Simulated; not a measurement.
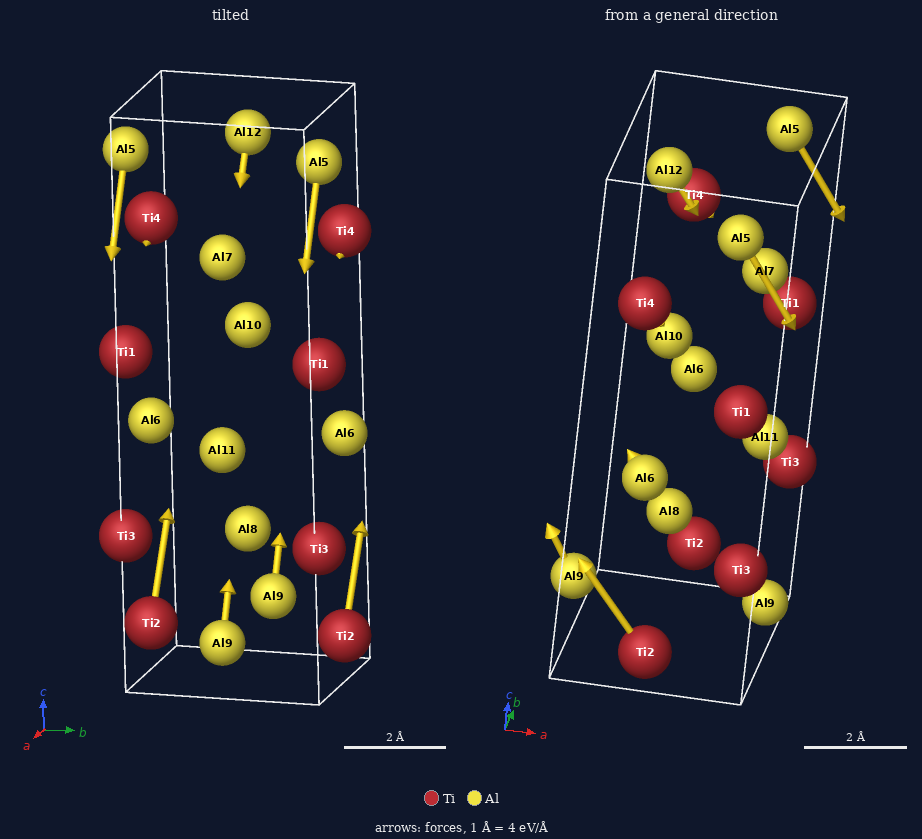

Spheres-only drawing of the structure, looking slightly off an axis and from a general direction. The parallelepiped is the simulation cell. The arrows are the computed forces on the atoms.

System: TiAl₂. All computed values are from DFT PBEsol, scalar-relativistic, plane waves, PAW. Settings: E_cut = 420 eV, k-grid 12×12×4, Gaussian smearing of 0.15 eV, no spin polarisation.

> Are the atoms in equilibrium?

No. The atoms still feel forces of up to about 7.8 eV/Å, far above a usual threshold of 0.01 to 0.03 eV/Å.

The structure comes from a structure as deposited in the Crystallography Open Database. The cell was then strained or its atoms displaced on purpose. It was run through an electronic-structure code as a DFT input.

Cost: the PBEsol single point behind this (12 atoms in its input) took 68 s of wall time on 2 threads of Arm Neoverse V2, with a peak memory of 1.2 GiB. The host was shared, so the time is rough. The program was a development build.
